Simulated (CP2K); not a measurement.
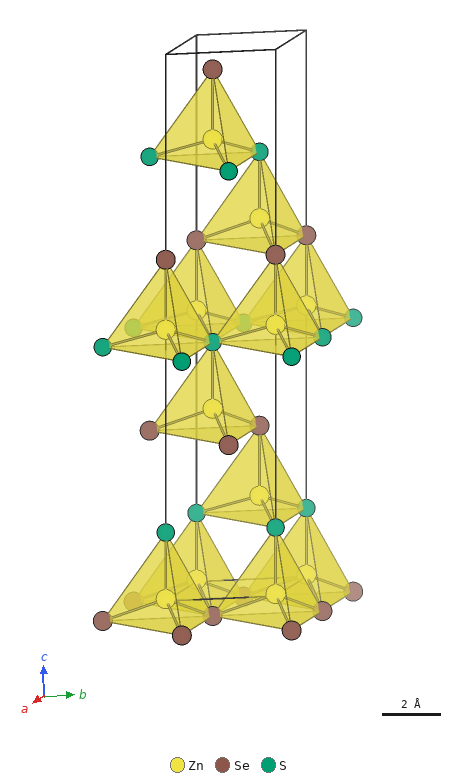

*The structure as given in the input (polyhedral view of the cell 3 times as large as that of the calculation, set on its symmetry axes, seen slightly off an axis; polyhedra are completed across the faces of the cell).*

## Zn2SeS: single-point calculation

Zn2SeS (R3m, 4 atoms in the cell), computed with with the settings of its input (CP2K 2026.2).

The structure derives from a Materials Project entry. The geometry comes from this level: r2SCAN. It belongs to a series of runs on one base structure; here: ALPHA = 0.05.

Input:
```
&GLOBAL
 PROJECT run
 RUN_TYPE ENERGY_FORCE
 PRINT_LEVEL LOW
&END GLOBAL
&FORCE_EVAL
 METHOD QS
 STRESS_TENSOR ANALYTICAL
 &DFT
  BASIS_SET_FILE_NAME BASIS_MOLOPT
  POTENTIAL_FILE_NAME GTH_POTENTIALS
  &QS
   EXTRAPOLATION USE_GUESS
  &END QS
  &MGRID
   CUTOFF 500
   REL_CUTOFF 50
  &END MGRID
  &XC
   &XC_FUNCTIONAL PBE
   &END XC_FUNCTIONAL
  &END XC
  &KPOINTS
   SCHEME MONKHORST-PACK 5 5 5
   SYMMETRY F
   FULL_GRID F
  &END KPOINTS
  &SCF
   ADDED_MOS 10
   EPS_SCF 1e-6
   MAX_SCF 80
   &DIAGONALIZATION
   &END DIAGONALIZATION
   &MIXING
    METHOD BROYDEN_MIXING
    ALPHA 0.05
   &END MIXING
   &SMEAR
    METHOD FERMI_DIRAC
    ELECTRONIC_TEMPERATURE [K] 232
   &END SMEAR
   &PRINT
    &ITERATION_INFO
    &END ITERATION_INFO
   &END PRINT
  &END SCF
  &PRINT
   &BAND_STRUCTURE
    FILE_NAME bands.bs
    ADDED_MOS 6
    &KPOINT_SET
     UNITS B_VECTOR
     SPECIAL_POINT 0.00000000 0.00000000 0.00000000
     NPOINTS 0
    &END KPOINT_SET
    &KPOINT_SET
     UNITS B_VECTOR
     SPECIAL_POINT -0.50000000 -0.50000000 -0.50000000
     NPOINTS 0
    &END KPOINT_SET
    &KPOINT_SET
     UNITS B_VECTOR
     SPECIAL_POINT -0.50000000 -0.18746228 -0.81253772
     NPOINTS 0
    &END KPOINT_SET
    &KPOINT_SET
     UNITS B_VECTOR
     SPECIAL_POINT -0.18746228 0.18746228 -0.50000000
     NPOINTS 0
    &END KPOINT_SET
    &KPOINT_SET
     UNITS B_VECTOR
     SPECIAL_POINT 0.00000000 0.00000000 -0.50000000
     NPOINTS 0
    &END KPOINT_SET
    &KPOINT_SET
     UNITS B_VECTOR
     SPECIAL_POINT 0.00000000 0.34373114 -0.34373114
     NPOINTS 0
    &END KPOINT_SET
    &KPOINT_SET
     UNITS B_VECTOR
     SPECIAL_POINT -0.34373114 0.00000000 -0.65626886
     NPOINTS 0
    &END KPOINT_SET
    &KPOINT_SET
     UNITS B_VECTOR
     SPECIAL_POINT -0.50000000 0.00000000 -0.50000000
     NPOINTS 0
    &END KPOINT_SET
   &END BAND_STRUCTURE
  &END PRINT
 &END DFT
 &SUBSYS
  &CELL
   A 6.77403818 0.00000000 0.00000000
   B 5.64684901 3.74174953 0.00000000
   C 5.64684901 1.70109383 3.33271200
  &END CELL
  &COORD
   SCALED
   Zn 0.00377386 0.00377386 0.00377386
   Zn 0.49639445 0.49639445 0.49639445
   Se 0.62444110 0.62444110 0.62444110
   S 0.12538959 0.12538959 0.12538959
  &END COORD
  &KIND Zn
   BASIS_SET SZV-MOLOPT-SR-GTH
   POTENTIAL GTH-PBE
  &END KIND
  &KIND Se
   BASIS_SET SZV-MOLOPT-SR-GTH
   POTENTIAL GTH-PBE
  &END KIND
  &KIND S
   BASIS_SET SZV-MOLOPT-SR-GTH
   POTENTIAL GTH-PBE
  &END KIND
 &END SUBSYS
 &PRINT
  &STRESS_TENSOR
  &END STRESS_TENSOR
  &FORCES
  &END FORCES
 &END PRINT
&END FORCE_EVAL
```

Launched with:
```bash
cp2k.psmp -i run.inp
```

Output:
```
u1whuj

 CP2K| version string:                                       CP2K version 2026.2
 CP2K|            -lib tblite libvori libbqb
 CP2K| Input file name                                                   run.inp

 GLOBAL| Force Environment number                                              1
 GLOBAL| Cholesky decomposition library                                ScaLAPACK
 GLOBAL| Direct generalized diagonalization requested                          F
 GLOBAL| Matrix multiplication library                                 ScaLAPACK

 GENERATE|  Preliminary Number of Bonds generated:                             0
 GENERATE|  Achieved consistency in connectivity generation.

 *******************************************************************************
 *******************************************************************************
 **                                                                           **
 **     #####                         ##              ##                      **
 **    ##   ##            ##          ##              ##                      **
 **   ##     ##                       ##            ######                    **
 **   ##     ##  ##   ##  ##   #####  ##  ##   ####   ##    #####    #####    **
 **   ##     ##  ##   ##  ##  ##      ## ##   ##      ##   ##   ##  ##   ##   **
 **   ##  ## ##  ##   ##  ##  ##      ####     ###    ##   ######   ######    **
 **    ##  ###   ##   ##  ##  ##      ## ##      ##   ##   ##       ##        **
 **     #######   #####   ##   #####  ##  ##  ####    ##    #####   ##        **
 **           ##                                                    ##        **
 **                                                                           **
 **                                                ... make the atoms dance   **
 **                                                                           **
 **                      J. Chem. Phys. 152, 194103 (2020)                    **
 **                                                                           **
 *******************************************************************************

 *** available. The full set of unoccupied MOs will be used. Use           ***
 *** 'ADDED_MOS -1' to always use all available MOs and to get rid of this ***
 *** warning.                                                              ***

 TOTAL NUMBERS AND MAXIMUM NUMBERS

  Total number of            - Atomic kinds:                                   3
                             - Atoms:                                          4
                             - Shell sets:                                     4
                             - Shells:                                        10
                             - Primitive Cartesian functions:                 20
                             - Cartesian basis functions:                     28
                             - Spherical basis functions:                     26

  Maximum angular momentum of- Orbital basis functions:                        2
                             - Local part of the GTH pseudopotential:          0
                             - Non-local part of the GTH pseudopotential:      4

 SCF PARAMETERS         Density guess:                                    ATOMIC
                        --------------------------------------------------------
                        max_scf:                                              80
                        max_scf_history:                                       0
                        max_diis:                                              4
                        --------------------------------------------------------
                        eps_scf:                                        1.00E-06
                        eps_scf_history:                                0.00E+00
                        eps_diis:                                       1.00E-01
                        eps_eigval:                                     1.00E-05
                        --------------------------------------------------------
                        level_shift [a.u.]:                             0.000000
                        added MOs                                         8    0
                        --------------------------------------------------------
                        Mixing method:                            BROYDEN_MIXING
                                                charge density mixing in g-space
                        --------------------------------------------------------
                        Smear method:                                FERMI_DIRAC
                        Electronic temperature [K]:                        232.0
                        Electronic temperature [a.u.]:                  7.35E-04
                        Accuracy threshold:                             1.00E-10
                        --------------------------------------------------------
                        No outer SCF

 Extrapolation method: initial_guess

 Number of electrons:                                                         36
 Number of occupied orbitals:                                                 18
 Number of molecular orbitals:                                                26

 Number of orbital functions:                                                 26
 Number of independent orbital functions:                                     26

 SCF WAVEFUNCTION OPTIMIZATION

  ------------------------------------------------------------------------------
     1 NoMix/Diag. 0.50E-01    0.6     1.38363363      -140.6095756366 -1.41E+02
     2 Broy./Diag. 0.50E-01    0.9     0.02349705      -141.8560372060 -1.25E+00
     3 Broy./Diag. 0.50E-01    0.9     0.22069687      -141.3233103932  5.33E-01
     4 Broy./Diag. 0.50E-01    0.9     0.01018634      -140.9427705410  3.81E-01
     5 Broy./Diag. 0.50E-01    1.1     0.02727940      -140.7464746367  1.96E-01
     6 Broy./Diag. 0.50E-01    1.0     0.00487828      -140.7668815803 -2.04E-02
     7 Broy./Diag. 0.50E-01    1.0     0.00635728      -140.7377010916  2.92E-02
     8 Broy./Diag. 0.50E-01    1.0     0.00124847      -140.7174940517  2.02E-02
     9 Broy./Diag. 0.50E-01    1.0     0.00033823      -140.7145208285  2.97E-03
    10 Broy./Diag. 0.50E-01    1.0     0.00056177      -140.7162323078 -1.71E-03
    11 Broy./Diag. 0.50E-01    1.0     0.00001223      -140.7167992449 -5.67E-04
    12 Broy./Diag. 0.50E-01    1.0     0.00014236      -140.7174746738 -6.75E-04
    13 Broy./Diag. 0.50E-01    1.0     0.00002089      -140.7174368517  3.78E-05
    14 Broy./Diag. 0.50E-01    1.0     0.00007252      -140.7171402297  2.97E-04
    15 Broy./Diag. 0.50E-01    1.0     0.00001619      -140.7170180542  1.22E-04
    16 Broy./Diag. 0.50E-01    1.0     0.00002483      -140.7170338399 -1.58E-05
    17 Broy./Diag. 0.50E-01    1.0     0.00000186      -140.7170857508 -5.19E-05
    18 Broy./Diag. 0.50E-01    1.0     0.00000374      -140.7170782775  7.47E-06
    19 Broy./Diag. 0.50E-01    1.0     0.00000113      -140.7170693255  8.95E-06
    20 Broy./Diag. 0.50E-01    1.0     0.00000119      -140.7170610059  8.32E-06
    21 Broy./Diag. 0.50E-01    1.0     0.00000058      -140.7170609659  4.00E-08

  *** SCF run converged in    21 steps ***

  Electronic density on regular grids:        -35.9999998640        0.0000001360
  Core density on regular grids:               35.9999999959       -0.0000000041
  Total charge density on r-space grids:        0.0000001319
  Total charge density g-space grids:           0.0000001319

  Overlap energy of the core charge distribution:               0.00000001342281
  Self energy of the core charge distribution:               -203.39271541343484
  Core Hamiltonian energy:                                     61.64599523370821
  Hartree energy:                                              23.58303287250787
  Exchange-correlation energy:                                -22.55337367208918
  Electronic entropic energy:                                  -0.00000000000000
  Fermi energy:                                                 0.17890068182324

  Total energy:                                              -140.71706096588514
  Total energy (extrapolated to T->0):                       -140.71706096588514

 KPOINTS| Band Structure Calculation
 KPOINTS| Number of k-point sets                                               8
 KPOINTS| Number of added MOs/bands                                            6
 KPOINTS| Number of k-points in set    1                                       1
 KPOINTS| In units of b-vector [2pi/Bohr]
 KPOINTS| Special point     1 not specifi     0.000000     0.000000     0.000000
 KPOINTS| Time for k-point line                                            0.002
 KPOINTS| Number of k-points in set    2                                       1
 KPOINTS| In units of b-vector [2pi/Bohr]
 KPOINTS| Special point     1 not specifi    -0.500000    -0.500000    -0.500000
 KPOINTS| Time for k-point line                                            0.002
 KPOINTS| Number of k-points in set    3                                       1
 KPOINTS| In units of b-vector [2pi/Bohr]
 KPOINTS| Special point     1 not specifi    -0.500000    -0.187462    -0.812538
 KPOINTS| Time for k-point line                                            0.002
 KPOINTS| Number of k-points in set    4                                       1
 KPOINTS| In units of b-vector [2pi/Bohr]
 KPOINTS| Special point     1 not specifi    -0.187462     0.187462    -0.500000
 KPOINTS| Time for k-point line                                            0.002
 KPOINTS| Number of k-points in set    5                                       1
 KPOINTS| In units of b-vector [2pi/Bohr]
 KPOINTS| Special point     1 not specifi     0.000000     0.000000    -0.500000
 KPOINTS| Time for k-point line                                            0.002
 KPOINTS| Number of k-points in set    6                                       1
 KPOINTS| In units of b-vector [2pi/Bohr]
 KPOINTS| Special point     1 not specifi     0.000000     0.343731    -0.343731
 KPOINTS| Time for k-point line                                            0.002
 KPOINTS| Number of k-points in set    7                                       1
 KPOINTS| In units of b-vector [2pi/Bohr]
 KPOINTS| Special point     1 not specifi    -0.343731     0.000000    -0.656269
 KPOINTS| Time for k-point line                                            0.002
 KPOINTS| Number of k-points in set    8                                       1
 KPOINTS| In units of b-vector [2pi/Bohr]
 KPOINTS| Special point     1 not specifi    -0.500000     0.000000    -0.500000
 KPOINTS| Time for k-point line                                            0.002

 ENERGY| Total FORCE_EVAL ( QS ) energy [hartree]           -140.717067480786227

 FORCES| Atomic forces [hartree/bohr]
 FORCES|   Atom     x               y               z               |f|
 FORCES|      1  1.32498665E-02  3.99148859E-03  2.44397822E-03   1.40521875E-02
 FORCES|      2 -1.19707794E-02 -3.60617259E-03 -2.20819013E-03   1.26956742E-02
 FORCES|      3 -1.52049135E-03 -4.58057508E-04 -2.80435396E-04   1.61256151E-03
 FORCES|      4  8.51819696E-04  2.56627065E-04  1.57242430E-04   9.03426492E-04
 FORCES| Sum     6.10415466E-04  1.83885556E-04  1.12595126E-04
 FORCES| Total atomic force                                       6.47378252E-04

 STRESS| Analytical stress tensor [bar]
 STRESS|                        x                   y                   z
 STRESS|      x        3.76746396938E+04   1.88255176115E+03   1.15284263093E+03
 STRESS|      y        1.88255176115E+03   3.19971441403E+04   3.48134592135E+02
 STRESS|      z        1.15284263093E+03   3.48134592135E+02   3.16419472546E+04
 STRESS| 1/3 Trace                                             3.37712436962E+04
 STRESS| Determinant                                           3.79860425637E+13

 STRESS| Eigenvectors and eigenvalues of the analytical stress tensor [bar]
 STRESS|                        1                   2                   3
 STRESS| Eigenvalues   3.14287259920E+04   3.14300077789E+04   3.84549973178E+04
 STRESS|      x           0.011256010594     -0.333101156301      0.942823908212
 STRESS|      y          -0.549101293463      0.785939870740      0.284229289657
 STRESS|      z           0.835680005590      0.520905115402      0.174059728267
```

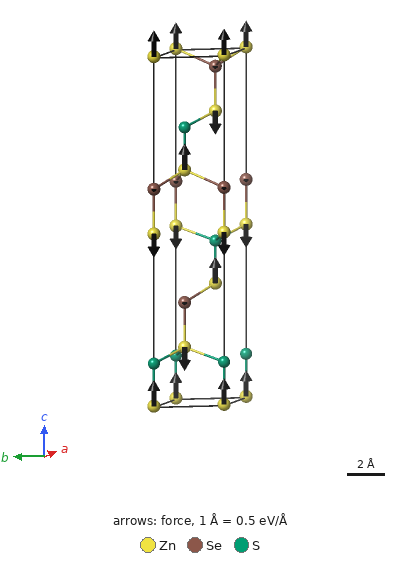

*Forces on the atoms as black arrows (ball-and-stick view of the cell 3 times as large as that of the calculation, set on its symmetry axes, seen at an oblique angle); the smallest are left out.*

The largest act on Zn1 (0.72 eV/Å); Zn2 (0.65 eV/Å). Atoms are counted from 1 in the order of the input and aren't labelled in the picture. The geometry is not a stationary point of this energy.

Results in brief:

- outcome: converged
- space group (tolerance 0.01 Å): R3m (160)
- electrons treated: 36
- free energy: −3829.1064 eV
- band gap: 1.92 eV
- pressure: 3.38 GPa
- largest force (length of the vector): 0.723 eV/Å
- hardware: 2 threads of Arm Neoverse V2, 24 GiB of memory available, shared host
- wall time: 22 s (CPU time 41 s)
- peak memory: 0.62 GiB

Remarks:

Settings noted for this run: ALPHA = 0.05.
